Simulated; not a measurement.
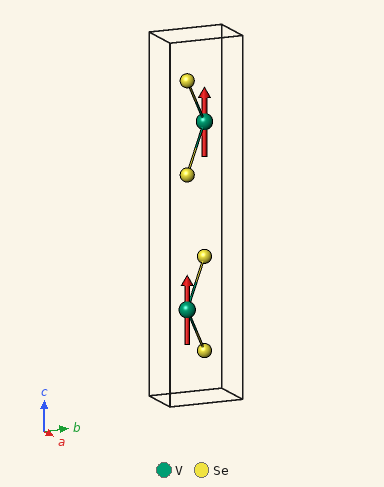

Shown here is a ball-and-stick view of the crystal, taken slightly off an axis. One simulation cell is outlined, and atoms on its boundary appear in each equivalent place. Arrows are the site magnetic moments above 0.25 μB (those induced on non-metal atoms are left out); longer means larger, and red and blue are up and down (without spin-orbit coupling the axis itself is arbitrary).

This is the state reached for VSe2. The calculation used DFT PBE+D3(BJ), scalar-relativistic, plane waves, PAW, with E_cut = 420 eV, k-points on a 12×12×4 grid, Gaussian smearing of 0.1 eV, collinear spins.

Q: Characterise the magnetic order.

A: Ferromagnetic (within this cell). Site moments: 2 V +0.8 μB. The net spin moment of the whole cell is 1.7 μB.

It goes back to a structure listed in the Materials Project, with elements exchanged, so it need not be a known form of the compound. Atoms and cell were optimised with DFT PBE+D3(BJ), scalar-relativistic, plane waves, PAW.

Timing: the PBE+D3(BJ) cell relaxation behind this (6 atoms in its input) took 4.7 min of wall time on one thread of AMD EPYC 7R43 (Zen 3), with a peak memory of 0.93 GiB. The host was shared, so the time is rough. The program was a development build.
